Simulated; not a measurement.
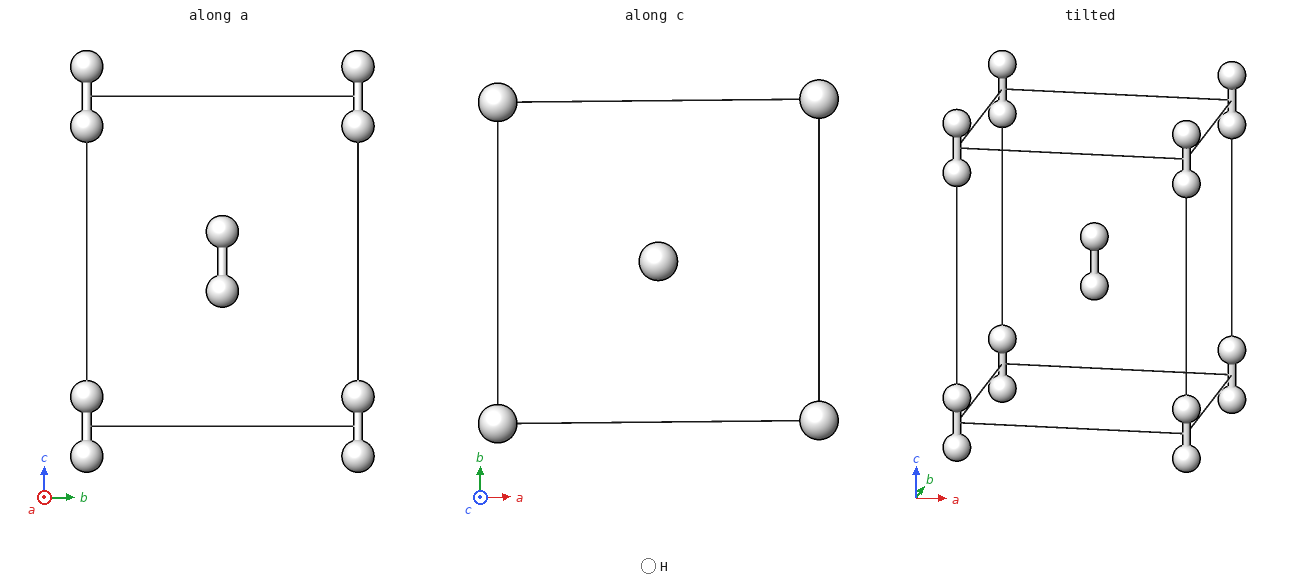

An orthographic ball-and-stick view of the structure, along the a axis, along the c axis and slightly off an axis. The drawn cell (a repeat of the simulation cell) is outlined; an atom on or near a face, edge or corner is repeated at each equivalent position. Finite groups of bonded atoms are drawn whole.

Unit-cell dimensions: a = 3.383 Å, b = 3.383 Å, c = 4.117 Å, α = 90.00°, β = 90.00°, γ = 89.43°.

Question: Determine the atoms per cell.

Answer: 4 (hydrogen), counting shared atoms by their share.

Question: What lies around H?

Answer: One H at about 0.7 Å.

Question: Is the bonded network molecular, chain-like, layered or three-dimensional?

Answer: The bonds build separate H2 groups.

The model was built from a structure listed in the Materials Project. The cell was then strained or its atoms displaced on purpose. The program was used for an electronic-structure calculation on it.

Time and hardware: the run behind this (2 atoms in its input) took 19 s of wall time on one thread (processor not recorded). The program was a development build.
